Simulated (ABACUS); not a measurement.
# Run report: OsSi, single-point calculation at one volume of an equation of state (part 2 of 2)

Continued. System: OsSi (Pm-3m, 2 atoms in the cell). Method: Kohn-Sham DFT of a periodic cell, PBE, PseudoDojo NC SR 0.4.1 PBE standard, no spin polarisation (ABACUS 3.10.1); cutoff 1360.57 eV, 9×9×9 k-mesh, fermi-dirac of 0.05 eV. The structure derives from a Materials Project entry. It belongs to a series of runs on one base structure; here: volume scaled by 0.96.

Geometry of the input (Å; fractional positions):
```
2.8981  0.0000  0.0000
0.0000  2.8981  0.0000
0.0000  0.0000  2.8981
Os 0.0000  0.0000  0.0000
Si 0.5000  0.5000  0.5000
```

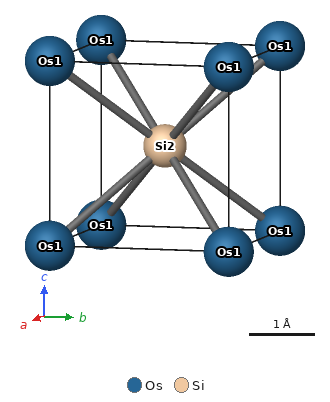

**Figure 1.** The input geometry (ball-and-stick view of the cell of the calculation, seen slightly off an axis; atoms are numbered from 1 in the order of the input).

Log, continued:
```
----------------------------------------------------------
 E_KohnSham     -210.8644678373      -2868.9582683252
 E_Harris       -211.0900040091      -2872.0268453660
 E_Fermi        1.6344162756         22.2373742519
----------------------------------------------------------

 LCAO ALGORITHM --------------- ION=   1  ELEC=   4--------------------------------

 Density error is 0.000706257744667
----------------------------------------------------------
     Energy           Rydberg                 eV
----------------------------------------------------------
 E_KohnSham     -210.8646096523      -2868.9601978175
 E_Harris       -210.8204455140      -2868.3593138895
 E_Fermi        1.6315987978         22.1990405002
----------------------------------------------------------

 LCAO ALGORITHM --------------- ION=   1  ELEC=   5--------------------------------

 Density error is 3.11736566861e-05
----------------------------------------------------------
     Energy           Rydberg                 eV
----------------------------------------------------------
 E_KohnSham     -210.8646138797      -2868.9602553337
 E_Harris       -210.8656399643      -2868.9742159315
 E_Fermi        1.6320626162         22.2053510732
----------------------------------------------------------

 LCAO ALGORITHM --------------- ION=   1  ELEC=   6--------------------------------

 Density error is 2.89577507364e-06
----------------------------------------------------------
     Energy           Rydberg                 eV
----------------------------------------------------------
 E_KohnSham     -210.8646138826      -2868.9602553737
 E_Harris       -210.8644503400      -2868.9580302620
 E_Fermi        1.6320496374         22.2051744875
----------------------------------------------------------

 LCAO ALGORITHM --------------- ION=   1  ELEC=   7--------------------------------

 Density error is 2.2014539324e-07
----------------------------------------------------------
     Energy           Rydberg                 eV
----------------------------------------------------------
 E_KohnSham     -210.8646138826      -2868.9602553733
 E_Harris       -210.8646236258      -2868.9603879365
 E_Fermi        1.6320514904         22.2051996992
----------------------------------------------------------

 LCAO ALGORITHM --------------- ION=   1  ELEC=   8--------------------------------

 Density error is 1.39029065654e-08
----------------------------------------------------------
     Energy           Rydberg                 eV
----------------------------------------------------------
 E_KohnSham     -210.8646138828      -2868.9602553759
 E_KS(sigma->0) -210.8644654764      -2868.9582362027
 E_Harris       -210.8646146634      -2868.9602659972
 E_band         -5.1107119780        -69.5348037378
 E_one_elec     -39.8897982679       -542.7285485134
 E_Hartree      33.4899740574        455.6544730528
 E_xc           -44.8042983602       -609.5937525904
 E_Ewald        -159.6601944993      -2172.2883889785
 E_entropy(-TS) -0.0002968129        -0.0040383464
 E_descf        0.0000000000         0.0000000000
 E_exx          0.0000000000         0.0000000000
 E_Fermi        1.6320513982         22.2051984437
----------------------------------------------------------

 charge density convergence is achieved
 final etot is -2868.9602554 eV
 EFERMI = 22.205198444 eV

 STATE ENERGY(eV) AND OCCUPATIONS    NSPIN == 1
 1/35 kpoint (Cartesian) = 0.0000 0.0000 0.0000 (695 pws)
       1       -64.3158     0.00274348
       2       -23.6586     0.00274348
       3       -23.6586     0.00274348
       4       -23.6586     0.00274348
       5        7.41943     0.00274348
       6        16.0530     0.00274348
       7        16.0530     0.00274348
       8        21.4187     0.00274348
       9        21.4187     0.00274348
      10        21.4187     0.00274348
      11        24.2166    9.27532e-21
      12        24.2166    9.27532e-21
      13        24.2166    9.27532e-21
      14        32.0977    3.26089e-89

 2/35 kpoint (Cartesian) = 0.038340 0.0000 0.0000 (699 pws)
       1       -64.3141      0.0164609
       2       -23.6973      0.0164609
       3       -23.6553      0.0164609
       4       -23.6553      0.0164609
       5        7.68677      0.0164609
       6        16.0714      0.0164609
       7        16.1690      0.0164609
       8        20.7289      0.0164609
       9        20.7289      0.0164609
      10        21.4743      0.0164609
      11        23.4289    3.86866e-13
      12        25.0744    1.97138e-27
      13        25.0744    1.97138e-27
      14        31.2145    9.17646e-81

 3/35 kpoint (Cartesian) = 0.076679 0.0000 0.0000 (702 pws)
       1       -64.3100      0.0164609
       2       -23.7941      0.0164609
       3       -23.6468      0.0164609
       4       -23.6468      0.0164609
       5        8.46400      0.0164609
       6        15.7892      0.0164609
       7        16.4807      0.0164609
       8        19.6527      0.0164609
       9        19.6527      0.0164609
      10        21.6184      0.0164608
      11        22.4907    5.43554e-05
      12        26.6752    2.45799e-41
      13        26.6752    2.45799e-41
      14        29.4638    1.47564e-65

 4/35 kpoint (Cartesian) = 0.11502 0.0000 0.0000 (704 pws)
       1       -64.3053      0.0164609
       2       -23.9026      0.0164609
       3       -23.6371      0.0164609
       4       -23.6371      0.0164609
       5        9.68026      0.0164609
       6        14.6555      0.0164609
       7        16.8761      0.0164609
       8        18.8070      0.0164609
       9        18.8070      0.0164609
      10        21.7878      0.0164570
      11        22.7629    2.35467e-07
      12        27.8779    8.79198e-52
      13        28.4464    1.01465e-56
      14        28.4464    1.01465e-56

 5/35 kpoint (Cartesian) = 0.15336 0.0000 0.0000 (713 pws)
       1       -64.3022      0.0164609
       2       -23.9724      0.0164609
       3       -23.6308      0.0164609
       4       -23.6308      0.0164609
       5        11.2285      0.0164609
       6        12.9627      0.0164609
       7        17.1664      0.0164609
       8        18.3513      0.0164609
       9        18.3513      0.0164609
      10        21.9018      0.0164229
      11        23.6415    5.51012e-15
      12        26.9533    9.43319e-44
      13        30.2815    1.16574e-72
      14        30.2815    1.16574e-72

 6/35 kpoint (Cartesian) = 0.038340 0.038340 0.0000 (701 pws)
       1       -64.3125      0.0329218
       2       -23.6954      0.0329218
       3       -23.6920      0.0329218
       4       -23.6519      0.0329218
       5        7.94922      0.0329218
       6        16.1823      0.0329218
       7        16.2084      0.0329218
       8        20.0138      0.0329218
       9        20.5554      0.0329218
      10        21.1331      0.0329218
      11        24.0119    6.67313e-18
      12        24.4694    7.09672e-22
      13        25.8109    1.58061e-33
      14        31.0964    1.94816e-79

[... levels at 29 further k points ...]

 correction force for each atom along direction 1 is 2.64750e-14
 correction force for each atom along direction 2 is 6.77904e-15
 correction force for each atom along direction 3 is 4.62205e-15
------------------------------------------------------------------------------------------
 TOTAL-FORCE (eV/Angstrom)
------------------------------------------------------------------------------------------
                       Os1         0.0000000000         0.0000000000         0.0000000000
                       Si1         0.0000000000         0.0000000000         0.0000000000
------------------------------------------------------------------------------------------

----------------------------------------------------------------
 TOTAL-STRESS (KBAR)
----------------------------------------------------------------
       221.8839173355         0.0000000000        -0.0000000000
         0.0000000000       221.8839173355        -0.0000000000
        -0.0000000000        -0.0000000000       221.8839173355
----------------------------------------------------------------
 TOTAL-PRESSURE: 221.883917 KBAR

 --------------------------------------------
 !FINAL_ETOT_IS -2868.9602553759132206 eV
 --------------------------------------------
```

Standard output:
```
ABACUS v3.10.1

               Atomic-orbital Based Ab-initio Computation at UStc

%%%%%%%%%%%%%%%%%%%%%%%%%%%%%%%%%%%%%%%%%%%%%%%%%%%%%%%%%%%%%%%%%%%%%%%%%%%%%%%%%%%%%%%%%%%%%%%%%%%%%%%%%
 Warning: the number of valence electrons in pseudopotential > 8 for Os: [Xe] 4f14 5d6 6s2
 Pseudopotentials with additional electrons can yield (more) accurate outcomes, but may be less efficient.
 If you're confident that your chosen pseudopotential is appropriate, you can safely ignore this warning.
%%%%%%%%%%%%%%%%%%%%%%%%%%%%%%%%%%%%%%%%%%%%%%%%%%%%%%%%%%%%%%%%%%%%%%%%%%%%%%%%%%%%%%%%%%%%%%%%%%%%%%%%%

 UNIFORM GRID DIM        : 36 * 36 * 36
 UNIFORM GRID DIM(BIG)   : 12 * 12 * 12
 ---------------------------------------------------------
 Self-consistent calculations for electrons
 ---------------------------------------------------------
 SPIN    KPOINTS         PROCESSORS  THREADS     NBASE
 1       35              4           4           39
 ---------------------------------------------------------
 Use Systematically Improvable Atomic bases
 ---------------------------------------------------------
 ELEMENT ORBITALS        NBASE       NATOM       XC
 Os      3s2p2d1f-7au    26          1
 Si      2s2p1d-7au      13          1
 ---------------------------------------------------------
 Initial plane wave basis and FFT box
 ---------------------------------------------------------
 -------------------------------------------
 SELF-CONSISTENT :
 -------------------------------------------
 START CHARGE      : atomic
 ITER       ETOT/eV          EDIFF/eV         DRHO
 GE1     -2.86895382e+03   0.00000000e+00   4.2906e-02
 GE2     -2.86895744e+03  -3.61767782e-03   1.1958e-02
 GE3     -2.86895827e+03  -8.31296155e-04   4.2490e-03
 GE4     -2.86896020e+03  -1.92949232e-03   7.0626e-04
 GE5     -2.86896026e+03  -5.75161432e-05   3.1174e-05
 GE6     -2.86896026e+03  -3.99945441e-08   2.8958e-06
 GE7     -2.86896026e+03   3.78189857e-10   2.2015e-07
 GE8     -2.86896026e+03  -2.62258038e-09   1.3903e-08
----------------------------------------------------------------
 TOTAL-STRESS (KBAR)
----------------------------------------------------------------
       221.8839173355         0.0000000000        -0.0000000000
         0.0000000000       221.8839173355        -0.0000000000
        -0.0000000000        -0.0000000000       221.8839173355
----------------------------------------------------------------
 TOTAL-PRESSURE: 221.883917 KBAR
```

File mulliken.txt:
```
 0
CALCULATE THE MULLIkEN ANALYSIS FOR EACH ATOM
 Total charge:	20
Decomposed Mulliken populations
0                             Zeta of Os              Spin 1
s                                      0              1.9997
s                                      1              0.7546
s                                      2             -0.0409
SUM OVER M+Zeta                                       2.7134

pz                                     0              2.0020
px                                     0              1.9983
py                                     0              2.0025
SUM OVER M                                            6.0028
pz                                     1              0.0890
px                                     1              0.3431
py                                     1              0.1669
SUM OVER M                                            0.5990
SUM OVER M+Zeta                                       6.6018

dz^2                                   0              1.4155
dxz                                    0              1.4392
dyz                                    0              1.4477
dx^2-y^2                               0              0.9098
dxy                                    0              1.2472
SUM OVER M                                            6.4594
dz^2                                   1             -0.0333
dxz                                    1             -0.0041
dyz                                    1              0.1039
dx^2-y^2                               1             -0.0335
dxy                                    1             -0.0612
SUM OVER M                                           -0.0282
SUM OVER M+Zeta                                       6.4312

fz^3                                   0              0.0291
fxz^2                                  0              0.0215
fyz^2                                  0              0.0184
fzx^2-zy^2                             0              0.0119
fxyz                                   0              0.0358
fx^3-3*xy^2                            0              0.0290
f3yx^2-y^3                             0              0.0270
SUM OVER M                                            0.1727
SUM OVER M+Zeta                                       0.1727

SUM OVER M+Zeta+L                                    15.9191

Total Charge on atom:                 Os             15.9191


1                             Zeta of Si              Spin 1
s                                      0              1.4540
s                                      1             -0.0451
SUM OVER M+Zeta                                       1.4089

pz                                     0              0.3732
px                                     0              0.7953
py                                     0              0.6050
SUM OVER M                                            1.7734
pz                                     1              0.0482
px                                     1             -0.0794
py                                     1              0.0273
SUM OVER M                                           -0.0039
SUM OVER M+Zeta                                       1.7695

dz^2                                   0              0.1360
dxz                                    0              0.2167
dyz                                    0              0.1955
dx^2-y^2                               0              0.1215
dxy                                    0              0.2328
SUM OVER M                                            0.9025
SUM OVER M+Zeta                                       0.9025

SUM OVER M+Zeta+L                                     4.0809

Total Charge on atom:                 Si              4.0809
```

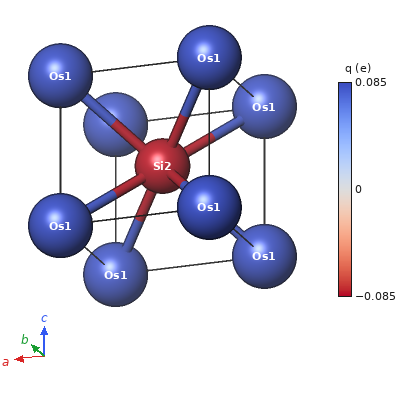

**Figure 2.** Mulliken charges, as the colour of each atom (ball-and-stick view of the cell of the calculation, seen at an oblique angle; atoms are numbered from 1 in the order of the input). By element: Os +0.08 and Si −0.08 e.

Summary:

| quantity | value |
| --- | --- |
| outcome | converged |
| space group (tolerance 0.01 Å) | Pm-3m (221) |
| electrons treated | 20 |
| free energy | −2868.9603 eV |
| Fermi energy | 22.205 eV |
| gap on the k-point mesh | none (metallic) |
| pressure | 22.19 GPa |
| largest force (length of the vector) | under 0.001 eV/Å |

Notes:

Points of doubt noted for this run: home made orbitals. Spin–orbit coupling is left out, which matters for Os. The cell is under a pressure of 22 GPa at this level, so it is not at its volume of zero pressure.

Hardware: 4 MPI ranks of AMD EPYC 7B13 (Zen 3). The host was shared with other jobs.
